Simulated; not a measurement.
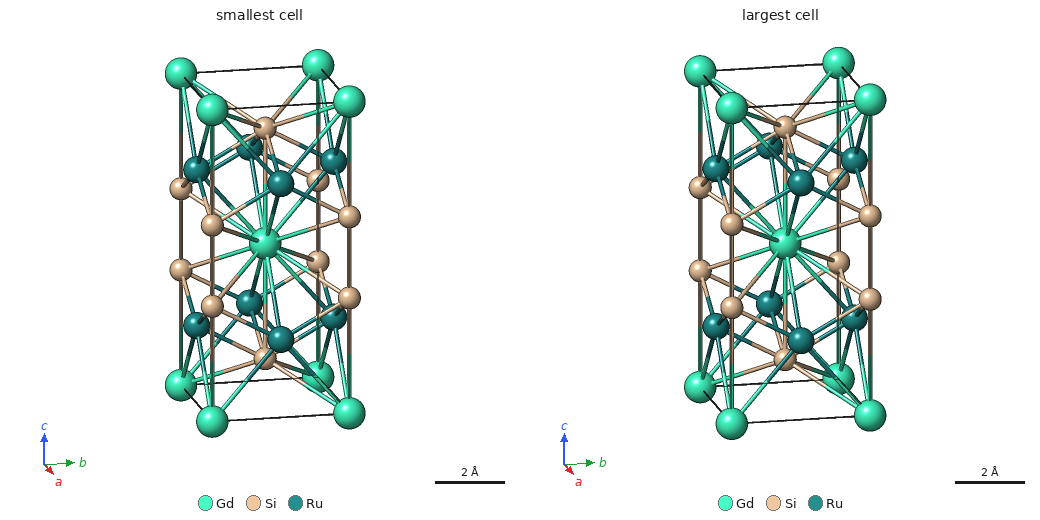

GdSi2Ru2, ThCr₂Si₂ type, space group I4/mmm (No. 139), relaxed (cell and atoms, zero pressure) with four choices of dispersion term on top of PBEsol; the smallest and the largest of the relaxed conventional cells are drawn to one scale (sticks follow a distance rule). The start was a structure listed in the Materials Project.

Alike in all runs: unnamed code; functional PBEsol; potentials built-in PAW; cutoff 420 eV; k mesh 9 × 9 × 9 on the run's cell of 5 atoms; occupations fermi-dirac, width 0.05 eV; collinear spin, ferromagnetic start; no spin-orbit coupling. All runs are metallic.

| level | volume (Å³/atom) | a (Å) | c (Å) |
| --- | --- | --- | --- |
| none | ? | ? | ? |
| D3(BJ) | 15.91 | 4.106 | 9.438 |
| D3(BJ)-ATM | 16.01 | 4.113 | 9.463 |
| D4 | 16.16 | 4.125 | 9.499 |

What does none give?

Volume 16.42 Å³/atom; a 4.144 Å; c 9.561 Å. That is the largest volume of all.

Order the levels by the relaxed volume, smallest first.

D3(BJ) (15.91 Å³/atom), D3(BJ)-ATM (16.01 Å³/atom), D4 (16.16 Å³/atom), none (16.42 Å³/atom). Rows within a few tenths of a per cent can't be told apart.

Caveat: semilocal functionals without U treat localised f shells poorly, and where the shell is open runs can settle in different occupations; the plane-wave basis is chosen anew once the cell has moved, so the energies of steps on either side of that aren't comparable; pairwise dispersion terms can overbind metals strongly.

Run times: 4 timed runs behind this (inputs of 5 atoms) took 3.5 to 5.6 min of wall time each, on one thread of Intel Xeon at 2.3 GHz. Among them: PBEsol+D4 cell relaxation, 3.5 min; PBEsol+D3(BJ) cell relaxation, 4.3 min; PBEsol cell relaxation, 5.6 min. Each time covers all that its run computed. The hosts were shared, and the program was a development build.
